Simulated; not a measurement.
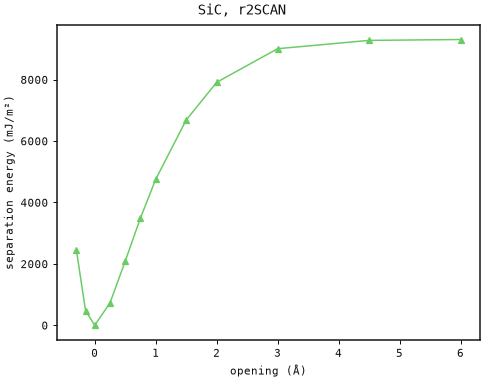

The figure shows the separation energy against opening for SiC, space group F-43m (No. 216).

Starting cell:
```xyz
12
Lattice="2.1781 -2.1781 0.0000 2.1781 0.0000 -2.1781 8.7126 8.7126 8.7126" Properties=species:S:1:pos:R:3 pbc="T T T"
Si    5.6266    1.2703    3.4484
Si    3.4484    1.2703    1.2703
Si    7.8047    3.4484    3.4484
Si   12.1610    5.6266    5.6266
Si    7.8047    5.6266    5.6266
Si    3.4484   -0.9079   -0.9079
C     6.7157    2.3594    2.3594
C     2.3594    2.3594    2.3594
C     6.7157    4.5375    4.5375
C    11.0719    6.7157    6.7157
C     6.7157    6.7157    6.7157
C     2.3594    0.1812    0.1812
```

How it was computed, with an electronic-structure code: rigid opening of a crystal across a plane by lengthening cell vector c along the normal, one cut a cell, unrelaxed, by plane-wave density functional theory with PAW datasets, free energies less that of the undisturbed cell; scalar-relativistic. Level: r2SCAN, no spin polarisation.

- wave cutoff: 500 eV
- k mesh: 10×10×2
- occupations: Gaussian
- smearing width: 0.05 eV
- k shift: (0, 0, 0) (mesh steps)
- start: relaxed
- height of the cut: 0 (fraction of cell vector c)

From this curve and the settings, what does the calculation give for the traction and gap on the k mesh at the same points?

The traction goes from −206 GPa at opening −0.30 Å to 0 GPa at 6.00 Å, not monotonically, with a high of 57 GPa at 0.50 Å. The gap on the k mesh is zero at opening 3.00 Å, 4.50 Å and 6.00 Å and open elsewhere, at most 1.713 eV at 0.00 Å.

| opening (Å) | traction (GPa) | gap on the k mesh (eV) |
| --- | --- | --- |
| −0.30 | −206 | 1.329 |
| −0.15 | −71 | 1.594 |
| 0.00 | 0 | 1.713 |
| 0.25 | 48 | 1.406 |
| 0.50 | 57 | 0.960 |
| 0.75 | 54 | 0.646 |
| 1.00 | 47 | 0.439 |
| 1.50 | 31 | 0.175 |
| 2.00 | 19 | 0.026 |
| 3.00 | 5 | 0.000 |
| 4.50 | 0 | 0.000 |
| 6.00 | 0 | 0.000 |

Keep in mind: gap closes along the scan on a mesh chosen for the insulator.

Cost: 12 of the runs behind this (r2SCAN single point; inputs of 12 atoms) took 8 to 34 s of wall time each (median 12 s), on 2 threads of virtual AMD Turin (Zen 5). Launch command: `dft run input.yaml --threads 2 --pin off --max-ram 5120MiB --backend cpu --events-out ev --progress --plain --runs-dir out`. The hosts were shared, and the program was a development build.
